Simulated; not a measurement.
System: Ru, space group P6_3/mmc (No. 194).

The given structure:
```yaml
crystal:
  lattice:
    - [2.68950, 0.00000, 0.00000]
    - [-1.34470, 2.32920, 0.00000]
    - [0.00000, 0.00000, 4.25190]
  atoms:
    - { symbol: Ru, position: [0.33333, 0.66667, 0.25000] }
    - { symbol: Ru, position: [0.66667, 0.33333, 0.75000] }
```

Computed with an electronic-structure code: elements put in turn on all sites of one element of the given relaxed cell, each crystal relaxed again keeping its symmetry; energy over elements is per atom, over the elements' standard states; plane waves with PAW datasets, Γ-centred k mesh; energies extrapolated to zero smearing. Level: PBEsol, no spin polarisation.

```json
{"setting": "wave cutoff", "value": "420 eV"}
```

What does the calculation give for the formation energies of the crystals made by putting other elements on the sites of Ru? The cases: Ge; Ir; Rh; Si; Sn; Pb.

The lowest is Pb, at 0.0118 eV/atom; the next, Sn, is 0.0106 eV/atom higher. In rising order: Pb (0.0118), Sn (0.0224), Rh (0.0397), Ir (0.0800), Ge (0.2723), Si (0.3711), in eV/atom. The volume per atom, in Å³, is 18.3 for Ge, 14.1 for Ir, 13.5 for Rh, 14.0 for Si, 26.3 for Sn and 29.9 for Pb.

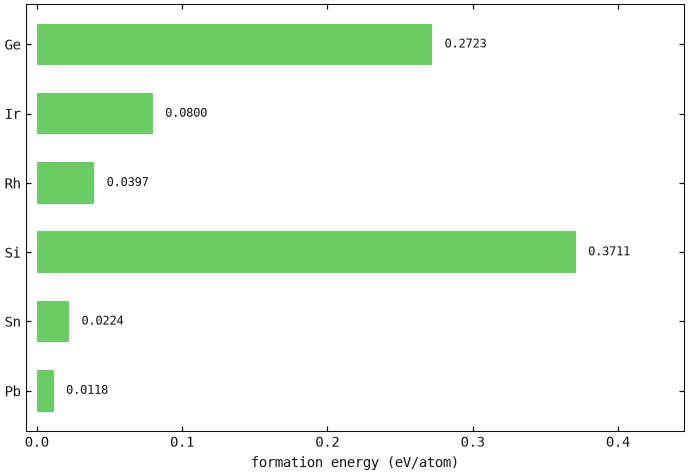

Cost: 7 timed runs behind this (PBEsol cell relaxation; inputs of 2 atoms) took 14 to 30 s of wall time each (median 23 s), on one thread of Arm Neoverse V1 or Intel Xeon Platinum 8488C (Sapphire Rapids). Launch command: `dft run input.yaml --threads 1 --pin off --max-ram 2560MiB --backend cpu --events-out ev --progress --plain --runs-dir out`. The hosts were shared with other jobs. The program was a development build.
